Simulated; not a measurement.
# Run report: Al₁₁Ni₈, single-point calculation (part 2 of 2)

Continued. System: Al₁₁Ni₈ (slab, 19 atoms in the cell). Method: DFT PBEsol, scalar-relativistic, plane waves, PAW, no spin polarisation; cutoff 420 eV, 9×6×1 k-mesh, Gaussian smearing of 0.1 eV. The structure derives from a Materials Project entry. It belongs to a series of runs on one base structure; here: (0 1 1) slab cut from the bulk.

Output, continued:
```
  k-point 0: bands = ["-100.8391", "-100.8391", "-100.7746", "-100.7728", "-100.5615", "-100.5614", "-99.9600", "-99.9600", "-61.4174", "-61.4173", "-61.3901", "-61.3900", "-61.3657", "-61.3656", "-61.3611", "-61.3573", "-61.3161", "-61.3063", "-61.3043", "-61.2981", "-61.1722", "-61.1722", "-61.1367", "-61.1367", "-61.0264", "-61.0264", "-60.5728", "-60.5728", "-60.5350", "-60.5350", "-60.4823", "-60.4823", "-8.0043", "-7.1160", "-5.7735", "-4.1744", "-4.0447", "-3.9237", "-3.2327", "-3.1470", "-2.7251", "-2.2305", "-2.0945", "-1.8167", "-1.6531", "-1.3821", "-1.2348", "-1.0075", "-0.9839", "-0.7234", "-0.7124", "-0.6849", "-0.6175", "-0.5688", "-0.5518", "-0.4928", "-0.3204", "-0.1756", "-0.0716", "0.0365", "0.1071", "0.1291", "0.1611", "0.1620", "0.2331", "0.4150", "0.4378", "0.5997", "0.6202", "0.6308", "0.6389", "0.7892", "0.8772", "0.9702", "0.9762", "0.9768", "1.1383", "1.1933", "1.2089", "1.2212", "1.2583", "1.3439", "1.3634", "1.5823", "2.1162", "2.1216", "2.1252", "2.6416", "2.6609", "3.0197", "3.0890", "3.4748", "3.6898", "4.4772", "4.5864", "4.8428", "4.8677", "5.1066", "5.2426", "5.3869", "5.8921", "5.9343", "6.3967", "6.6142", "6.7572", "6.7754", "6.8475", "7.1511"]
  k-point 1: bands = ["-100.8391", "-100.8391", "-100.7746", "-100.7728", "-100.5615", "-100.5614", "-99.9600", "-99.9600", "-61.4174", "-61.4173", "-61.3900", "-61.3900", "-61.3657", "-61.3656", "-61.3610", "-61.3573", "-61.3161", "-61.3063", "-61.3043", "-61.2982", "-61.1722", "-61.1722", "-61.1367", "-61.1367", "-61.0264", "-61.0264", "-60.5728", "-60.5728", "-60.5350", "-60.5350", "-60.4823", "-60.4823", "-7.8926", "-7.0151", "-5.7063", "-5.0502", "-4.4173", "-3.8938", "-3.1194", "-2.7411", "-2.6712", "-2.2372", "-1.9954", "-1.6253", "-1.5275", "-1.2790", "-1.2490", "-0.9929", "-0.9465", "-0.7390", "-0.7277", "-0.6857", "-0.6411", "-0.5663", "-0.5373", "-0.4320", "-0.2783", "-0.1206", "-0.0611", "0.0396", "0.1087", "0.1234", "0.1787", "0.2132", "0.2595", "0.3954", "0.4721", "0.5524", "0.5888", "0.6087", "0.6188", "0.8208", "0.9078", "0.9660", "0.9671", "0.9827", "1.0122", "1.0883", "1.1955", "1.2152", "1.2845", "1.3878", "1.4562", "1.6699", "1.8330", "1.8975", "2.0276", "2.6322", "2.6723", "3.1981", "3.6142", "3.9392", "3.9482", "4.5169", "4.5466", "4.6696", "4.9331", "5.2471", "5.4334", "5.5873", "5.7978", "6.1236", "6.4021", "6.5578", "6.5608", "6.6708", "6.9720", "7.0386"]
  k-point 2: bands = ["-100.8391", "-100.8391", "-100.7746", "-100.7728", "-100.5615", "-100.5614", "-99.9600", "-99.9600", "-61.4174", "-61.4173", "-61.3900", "-61.3900", "-61.3657", "-61.3656", "-61.3610", "-61.3574", "-61.3161", "-61.3063", "-61.3043", "-61.2982", "-61.1722", "-61.1722", "-61.1367", "-61.1367", "-61.0264", "-61.0264", "-60.5728", "-60.5728", "-60.5350", "-60.5350", "-60.4823", "-60.4823", "-7.5662", "-6.7713", "-6.0397", "-5.3624", "-5.1723", "-4.1429", "-3.4088", "-2.8042", "-2.3723", "-1.9188", "-1.6523", "-1.4048", "-1.2691", "-1.1856", "-1.0917", "-0.9729", "-0.8972", "-0.7742", "-0.7509", "-0.6916", "-0.6731", "-0.6308", "-0.4885", "-0.2563", "-0.1542", "-0.0400", "0.0407", "0.1085", "0.1365", "0.1508", "0.2643", "0.2873", "0.3165", "0.3330", "0.4631", "0.4640", "0.4998", "0.5552", "0.6542", "0.7427", "0.8046", "0.8754", "0.9498", "0.9804", "0.9930", "1.0022", "1.0262", "1.1636", "1.2860", "1.3562", "1.3958", "1.6416", "1.7493", "2.0173", "2.4504", "2.4634", "2.9620", "3.7015", "3.9856", "4.2844", "4.4312", "4.5310", "4.8010", "4.9612", "5.2276", "5.2510", "5.3892", "5.4508", "5.5457", "5.9566", "6.0083", "6.3929", "6.8084", "6.8190", "6.9333", "7.0522"]
  k-point 27: bands = ["-100.8391", "-100.8391", "-100.7746", "-100.7728", "-100.5615", "-100.5614", "-99.9600", "-99.9600", "-61.4175", "-61.4174", "-61.3899", "-61.3899", "-61.3728", "-61.3725", "-61.3541", "-61.3501", "-61.3150", "-61.3075", "-61.3053", "-61.2978", "-61.1722", "-61.1722", "-61.1370", "-61.1370", "-61.0264", "-61.0264", "-60.5727", "-60.5727", "-60.5350", "-60.5350", "-60.4825", "-60.4825", "-6.1978", "-5.3630", "-4.5852", "-4.1996", "-4.1161", "-3.6537", "-3.3727", "-3.0389", "-2.7964", "-2.5655", "-2.4911", "-2.3563", "-2.1104", "-1.6127", "-1.4156", "-1.3403", "-1.1648", "-0.9624", "-0.8400", "-0.7942", "-0.5381", "-0.3811", "-0.3165", "-0.2873", "-0.2646", "-0.2176", "-0.1589", "-0.0273", "0.0497", "0.1151", "0.1740", "0.1867", "0.2303", "0.2627", "0.2742", "0.3830", "0.4092", "0.4228", "0.5111", "0.5474", "0.6483", "0.6798", "0.7591", "0.8164", "0.8538", "0.8765", "0.9500", "0.9700", "1.0573", "1.1773", "1.1909", "1.3240", "1.3701", "1.5492", "1.5703", "1.6312", "1.6896", "2.1764", "2.3358", "2.5341", "2.6229", "3.1431", "4.0329", "4.1338", "4.5037", "4.8949", "5.0922", "5.3026", "5.5791", "5.6812", "6.0133", "6.1702", "6.4908", "6.8043", "6.9056", "7.2256"]
```

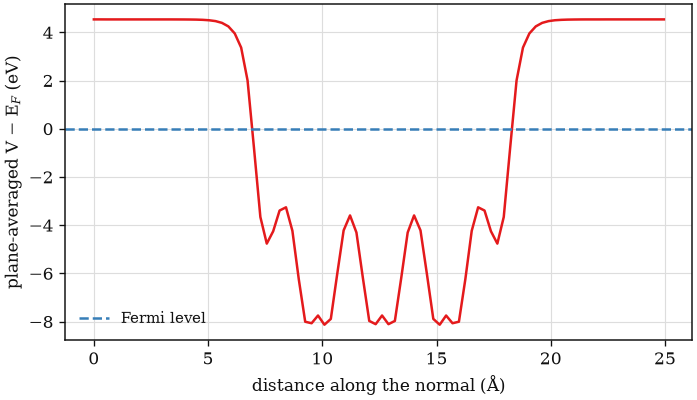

**Figure 1.** Plane average of the electrostatic potential energy of an electron across the cell, from the Fermi level. The vacuum level lies 4.54 eV above the Fermi level.

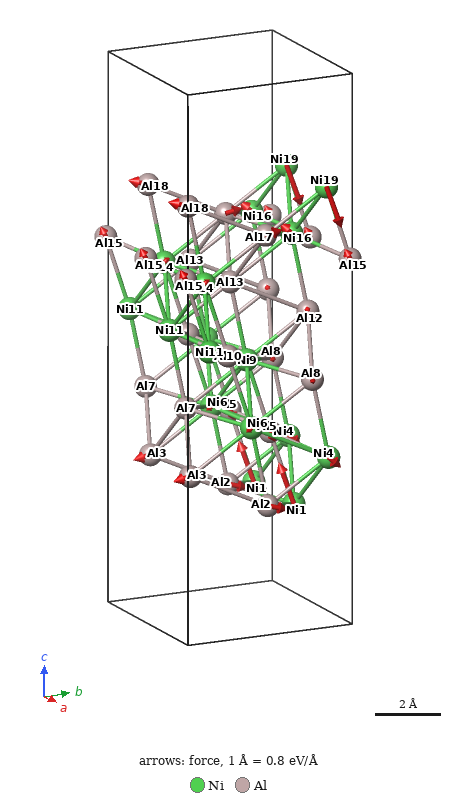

**Figure 2.** Forces on the atoms as red arrows (ball-and-stick view of the 2 × 1 repeat of the cell, with the vacuum cut short, seen slightly off an axis; atoms are numbered from 1 in the order of the input); the smallest are left out. The largest act on Ni1, Ni19 (1.13 eV/Å); Al2, Al18 (0.54 eV/Å); Al3, Al17 (0.46 eV/Å); Ni4, Ni16 (0.43 eV/Å). The geometry is not a stationary point of this energy.

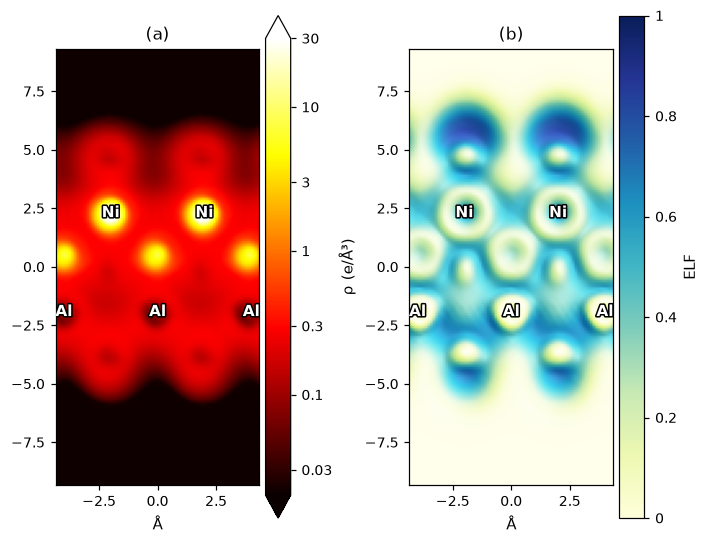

**Figure 3.** (a) valence charge density (pseudo); (b) ELF on the (010) plane of the calculation cell, a cut from vacuum to vacuum. Atoms in the plane: Al and Ni. The density dies away to nearly zero in the vacuum. The strong features right at Ni lie inside the PAW spheres (semicore, d or f shells) and say nothing about bonding. In a PAW calculation such maps are meaningful between the atoms, not at the nuclei.

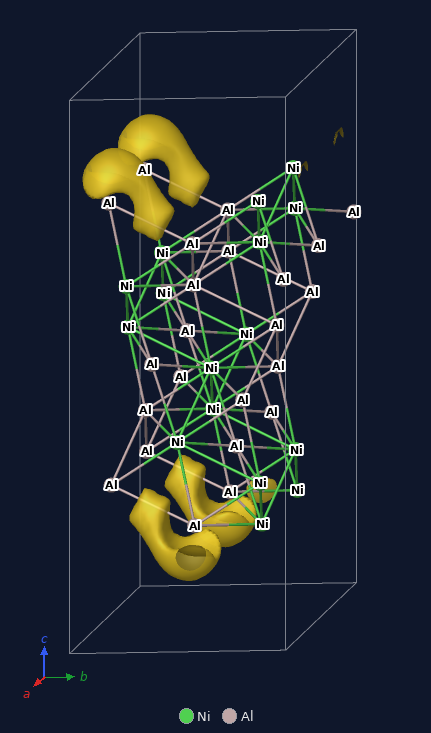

**Figure 4.** Isosurface of the electron localisation function at 0.75 (yellow), seen slightly off an axis. Core shells and regions of very low density are left out. Sticks mark near contacts. Ni–Ni (2.71 Å): the ELF is about 0.30 at the midpoint (no localised pair between them).

This output came from the following input.

The input:
```yaml
crystal:
  lattice:
    - [4.0031396356, 0.0, 0.0]
    - [-2.0015698178, 5.9693585476, 0.0]
    - [0.0, 0.0, 25.2290960167]
  atoms:
    - { symbol: Ni, position: [0.3955490642, 0.7910981284, 0.2972758118] }
    - { symbol: Al, position: [0.7708606228, 0.5417212457, 0.3114475459] }
    - { symbol: Al, position: [0.560492845, 0.12098569, 0.352960381] }
    - { symbol: Ni, position: [0.9358044037, 0.8716088073, 0.3671321151] }
    - { symbol: Al, position: [0.3313534678, 0.6627069357, 0.3881359756] }
    - { symbol: Ni, position: [0.726902532, 0.453805064, 0.4091398362] }
    - { symbol: Al, position: [0.1022140907, 0.2044281814, 0.4233115702] }
    - { symbol: Al, position: [0.8918463128, 0.7836926257, 0.4648244054] }
    - { symbol: Ni, position: [0.2671578715, 0.534315743, 0.4789961395] }
    - { symbol: Al, position: [0.6627069357, 0.3254138714, 0.5] }
    - { symbol: Ni, position: [0.0582559999, 0.1165119997, 0.5210038605] }
    - { symbol: Al, position: [0.4335675585, 0.8671351171, 0.5351755946] }
    - { symbol: Al, position: [0.2231997807, 0.4463995614, 0.5766884298] }
    - { symbol: Ni, position: [0.5985113393, 0.1970226787, 0.5908601638] }
    - { symbol: Al, position: [0.9940604035, 0.9881208071, 0.6118640244] }
    - { symbol: Ni, position: [0.3896094677, 0.7792189354, 0.6328678849] }
    - { symbol: Al, position: [0.7649210264, 0.5298420528, 0.647039619] }
    - { symbol: Al, position: [0.5545532485, 0.1091064971, 0.6885524541] }
    - { symbol: Ni, position: [0.9298648072, 0.8597296144, 0.7027241882] }
basis:
  ecutwfc: 420
kpoints:
  mp_grid: { grid: [9, 6, 1] }
hamiltonian:
  xc: pbesol
scf:
  occupations: { method: gaussian, width: 0.1 }
output:
  forces: true
  stress: true
  eigenvalues: true
  write_density: true
  write_potential: true
  elf: true
  volumetric_format: npy
efield:
  axis: 3
  dipole_correction: true
  ramp_width: 0.04
```

Launch command:
```bash
dft run input.yaml --threads 2 --pin off --max-ram 5120MiB --backend cpu --events-out ev --progress --plain --runs-dir out
```

Summary:

- outcome: converged
- electrons treated: 177
- free energy: −52213.7182 eV
- work function, top face: 4.54 eV
- work function, bottom face: 4.54 eV
- Fermi energy: 2.274 eV
- gap on the k-point mesh: none (metallic)
- work function (upper face): 4.54 eV
- largest force (length of the vector): 1.127 eV/Å
- hardware: 2 threads of AMD EPYC (Zen 3), 189 GiB of memory available, shared host
- wall time: 6.9 min (CPU time 14 min)
- peak memory: 1.8 GiB

Notes:

Warnings of the run: the k-point mesh lowers the symmetry that the run can use; the exchange-correlation potential is rough where the density is thin. The run has no spin polarisation, so a magnetic state may lie lower.
